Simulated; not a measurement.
# Au: other elements on the same sites

The structure type of Au is kept and its elements are changed: Au → Pt; Au → Hg. Wanted are volume, gap and formation energy of each.

Computed with an electronic-structure code (DFT PBE, scalar-relativistic, plane waves, PAW, unless a step's input says otherwise).

3 further runs of the same task are left out: 1 that didn't finish, 2 set aside as unsound or not needed.

## (1) The structure to begin with

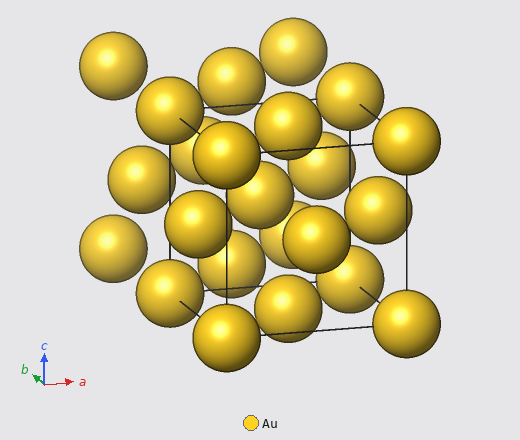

The starting structure, seen slightly off an axis (gold amber). 1×2×1 cells are drawn. Atoms on the faces are drawn again on the opposite ones. The cell drawn here is the conventional one.

As a file:

```cif
data_structure
_symmetry_space_group_name_H-M 'P 1'
_symmetry_Int_Tables_number 1
_cell_length_a 2.9401
_cell_length_b 2.9401
_cell_length_c 2.9401
_cell_angle_alpha 60.000
_cell_angle_beta 60.000
_cell_angle_gamma 60.000
_cell_volume 17.97
loop_
_atom_site_label
_atom_site_type_symbol
_atom_site_fract_x
_atom_site_fract_y
_atom_site_fract_z
_atom_site_occupancy
Au1 Au 0.00000 0.00000 0.00000 1
```

It goes back to an entry of the Materials Project.

This cell was relaxed beforehand with the same method: volume 17.97 Å³/atom, gap on the mesh none (metal).

## (2) Au → Pt: Pt

Pt comes from an earlier run at this level (1 atoms, E(σ→0) -12523.0108 eV, gap none (metal)).

## (3) Swap Au → Hg

Hg starts from the relaxed positions of Au, with all lengths scaled by 0.980, a guess from tabulated radii.

## (4) Quick check of gap, pressure and forces (Hg)

File input.yaml:

```yaml
crystal:
  lattice:
    - [0.0, 2.0375236776, 2.0375236776]
    - [2.0375236776, 0.0, 2.0375236776]
    - [2.0375236776, 2.0375236776, 0.0]
  atoms:
    - { symbol: Hg, position: [0.0, 0.0, 0.0] }
basis:
  ecutwfc: 420
kpoints:
  mp_grid: { grid: [8, 8, 8] }
hamiltonian:
  xc: pbe
scf:
  occupations: { method: gaussian, width: 0.1 }
output:
  forces: true
  stress: true
  eigenvalues: true
```

Launch:

```sh
$ dft run input.yaml --threads 1 --pin off --max-ram 2560MiB --backend cpu --events-out ev --progress --plain --runs-dir out
```

The log of the run (excerpt; [...] marks lines left out):

```text
Warning: RAYON_NUM_THREADS=1 ignored (pool sized by the plan → 1); use --threads N
[...]
Pseudopotentials: kind: paw
Pseudopotential: Hg, paw, valence charge 20, recommended cutoff 420 eV (normal), Hg.paw
Functional definition: PBE
[...]
Crystal: 1 atoms, lattice volume = 16.918 Å³
Basis set: ecut = 420 eV, 331 PW (Γ), exchange–correlation on 40×40×40 points (8 copies of the dense FFT grid, shifted against one another)
Bands: 14, of which v1, the nominal top of the filled ones, is band 10 counted from 1 (9 counted from 0)
Symmetry: 48 space group operations
Space group: Fm-3m (ITA 225), of the structure as read, at distance tolerance 2.6e-5 Å
k-points: 29 of 512
[...]
SCF converged after 6 iterations
Free energy (F): -13812.578231 eV
[...]
E sigma→0 (E₀):  -13812.577673 eV
Entropy (-TS):   -0.001117 eV (-1.117 meV/atom)
Fermi energy:    23.096947 eV
[...]
--- Forces (eV/Å), atoms counted from 1 ---
  atom   1  Hg    -0.00000000     0.00000000    -0.00000000
[...]
--- Stress (GPa, compression-positive) ---
       48.219841      -0.000000      -0.000000
       -0.000000      48.219841       0.000000
        0.000000      -0.000000      48.219841
  P = ⅓ Tr σ = 48.2198 GPa (482.198 kbar)
--- Band table (eV; the first three rows and the last of 29) ---
  k-point 0: bands = ["-92.8516", "-41.2459", "-41.2459", "-41.2459", "10.6042", "14.4279", "14.4279", "14.4279", "15.6781", "15.6781", "35.6269", "39.3418", "39.3418", "39.3418"]
[...]
```

Run time: 0.44 s. Hardware: 1 thread of Intel Xeon Platinum 8488C (Sapphire Rapids), shared host; peak memory 0.32 GiB.

The probe gives pressure 48.2 GPa, largest force 0.00 eV/Å, gap on this mesh none (metal). With stress or forces this large, a rough relaxation on a coarse mesh goes ahead of the careful one.

[end of part 1 of 4]
